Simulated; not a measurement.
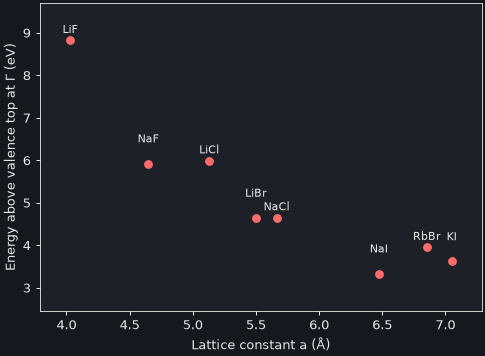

Lowest conduction level at Γ, counted from the valence-band top at Γ, for eight rocksalt crystals against the lattice constant, each in its database cell. All by LAPW with LDA, without spin-orbit coupling, no moments; potentials: all-electron LAPW.

Does the value at Γ follow the lattice constant?

Answer. Loosely: it tends to fall by about 1.5 eV per Å (correlation −0.91). More than one element changes from compound to compound, so size isn't the only cause. The lowest value is 3.33 eV (NaI) and the highest 8.82 eV (LiF).

| compound | a (Å) | k mesh | Γ (eV) |
| --- | --- | --- | --- |
| LiF | 4.028 | 10×10×10 | 8.82 |
| NaF | 4.647 | 10×10×10 | 5.92 |
| LiCl | 5.130 | 9×9×9 | 5.99 |
| LiBr | 5.501 | 8×8×8 | 4.64 |
| NaCl | 5.663 | 8×8×8 | 4.65 |
| NaI | 6.473 | 8×8×8 | 3.33 |
| RbBr | 6.854 | 7×7×7 | 3.95 |
| KI | 7.049 | 8×8×8 | 3.62 |

LDA, GGA and most meta-GGA functionals understate gaps. Spin-orbit coupling is left out, which matters for I and Br.

Run times: 8 timed runs behind this (inputs of 2 atoms) took 1.3 to 8.5 s of wall time each (median 5.6 s), on one thread of various AMD EPYC and Arm Neoverse processors (where recorded). Some hosts were shared, and the program was a development build.
